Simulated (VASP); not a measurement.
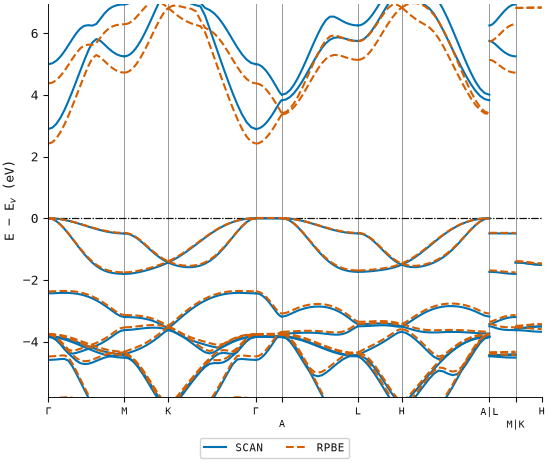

Band structures of Al₂O₃, space group P-3m1, 5 atoms in the cell (a = 3.017 Å, c = 7.575 Å (hexagonal axes)), by two methods on the same cell. Each is counted from its own valence-band top.

How do the methods compare?

Answer. SCAN gives a gap of 2.89 eV along the path and RPBE gives a gap of 2.42 eV along the path. Over the top 3 filled bands the two differ by 0.04 eV on average.

Settings. SCAN: VASP PAW PBE potentials, release 64 (Al, O), no spin polarisation, no spin-orbit coupling, 7×7×3 k mesh, 520 eV cutoff, Fermi-Dirac smearing of 0.05 eV (VASP). RPBE: VASP PAW PBE potentials, release 64 (Al, O), no spin polarisation, no spin-orbit coupling, 7×7×3 k mesh, 520 eV cutoff, Fermi-Dirac smearing of 0.05 eV (VASP).

The PAW data sets were made with another functional. LDA, GGA and most meta-GGA functionals understate gaps. The usual form of Al2O3 is corundum. The cell is at −6 GPa in SCAN.

Wall times with 5 atoms in the input: RPBE band structure, 67 s; SCAN band structure, 3.2 min. They ran on one MPI rank of Intel Xeon Platinum 8488C (Sapphire Rapids). The times give a sense of scale, and aren't a controlled comparison. The hosts were shared with other jobs, which can slow a run.
